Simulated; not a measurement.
Given this structure:

```
Al In N
1.0
    10.50205    0.00000    0.00000
     0.00000    6.04860    0.00000
     0.00000    0.00000    5.63120
Al In N
4 8 12
Direct
  0.00000 0.65868 0.48904
  0.00000 0.34132 0.98904
  0.50000 0.15868 0.48904
  0.50000 0.84132 0.98904
  0.66228 0.67231 0.48814
  0.83772 0.17231 0.48814
  0.83772 0.82769 0.98814
  0.66228 0.32769 0.98814
  0.16228 0.17231 0.48814
  0.33772 0.67231 0.48814
  0.33772 0.32769 0.98814
  0.16228 0.82769 0.98814
  0.65156 0.68193 0.88380
  0.84844 0.18193 0.88380
  0.84844 0.81807 0.38380
  0.65156 0.31807 0.38380
  0.00000 0.63387 0.83909
  0.00000 0.36613 0.33909
  0.15156 0.18193 0.88380
  0.34844 0.68193 0.88380
  0.34844 0.31807 0.38380
  0.15156 0.81807 0.38380
  0.50000 0.13387 0.83909
  0.50000 0.86613 0.33909
```

Q: Interpret the file: composition, symmetry and coordination.

A: The formula is AlIn₂N₃. Symmetry: Cmc2_1 (No. 36), base-centred orthorhombic lattice. The cell holds 24 atoms (4 Al, 8 In, 12 N), Z = 4. Each Al has four N in a tetrahedral arrangement at 1.95 to 1.98 Å. Each In atom has four N in a tetrahedral arrangement at 2.22 to 2.23 Å around it. N takes two kinds of site: 8b with three In and one Al in a distorted tetrahedral arrangement (2.22 to 2.23 Å to In, 1.95 Å to Al); 4a with two Al and two In in a distorted tetrahedral arrangement (1.96 to 1.98 Å to Al, 2.23 Å to In). The bonds build a three-dimensional framework.

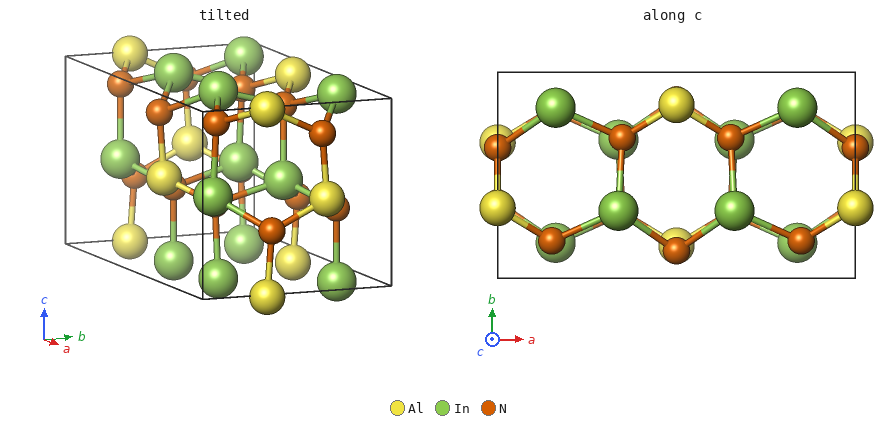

Crystal structure, ball-and-stick style, seen slightly off an axis and along the c axis. The wireframe shows the conventional unit cell. Colours: aluminium yellow, indium green, nitrogen orange.

Starting structure: a structure listed in the Materials Project. It was relaxed at fixed volume with DFT PBEsol, scalar-relativistic, plane waves, PAW.

At this level of theory the run's own cell isn't at rest (stretched, at -12 GPa), so its distances can differ from those at equilibrium, the more so the softer the solid.

The PBEsol fixed-volume relaxation behind this (12 atoms in its input) took 1.9 min of wall time on 2 threads of Arm Neoverse V2, with a peak memory of 0.7 GiB. Launch command: `dft run input.yaml --threads 2 --pin off --max-ram 5120MiB --backend cpu --events-out ev --progress --plain --runs-dir out`. The host was shared, so the time is rough. The program was a development build.
